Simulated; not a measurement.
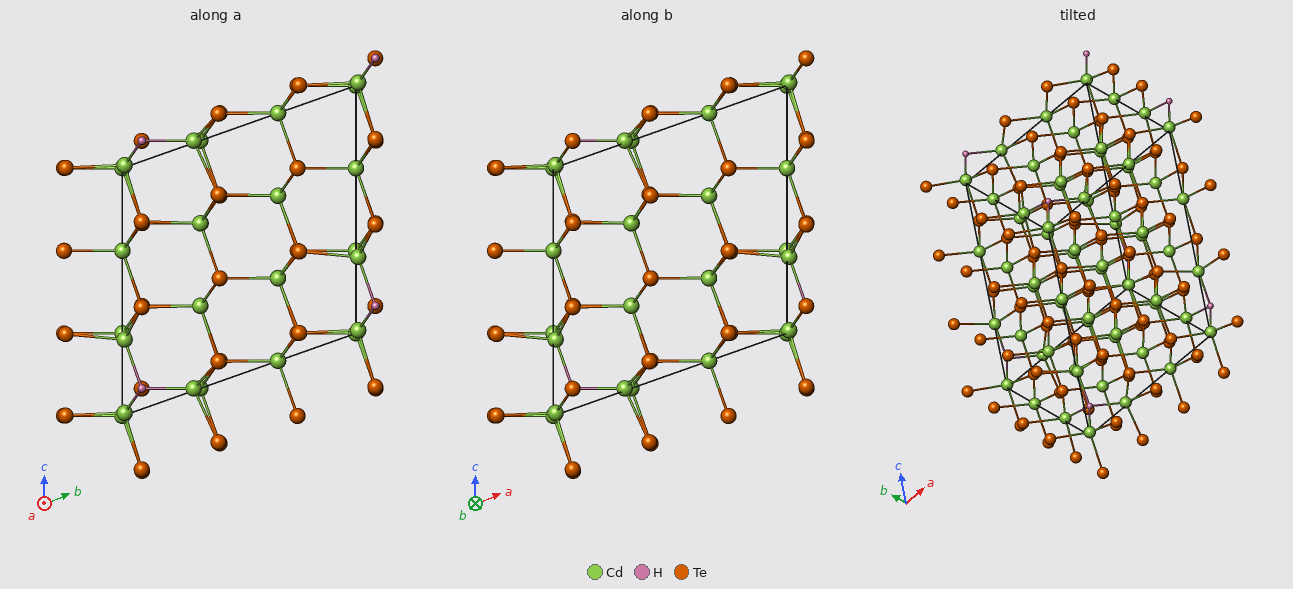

This ball-and-stick model is shown along the a axis, along the b axis and slightly off an axis. One simulation cell is outlined, and atoms on its boundary appear in each equivalent place. Some atoms of the next cells are drawn as well.

The composition is Cd27Te26H.

### To which atoms is each H bonded?

Each H has four Cd in a tetrahedral arrangement.

### What is Te bonded to?

Four Cd in a tetrahedral arrangement.

### What is the topology of the bonding, in broad terms?

The bonds build a three-dimensional framework.

It goes back to a structure as deposited in the Crystallography Open Database, repeated into a supercell with a point defect put in. The atoms were relaxed in a fixed cell with the program, DFT, PBE, plane-wave PAW, scalar-relativistic.

Cost: a run of the calculation behind this (54 atoms in its input) took 7 min of wall time on 4 threads of Arm Neoverse V1, with a peak memory of 6.1 GiB. The host was shared, so the time is rough. The program was a development build.
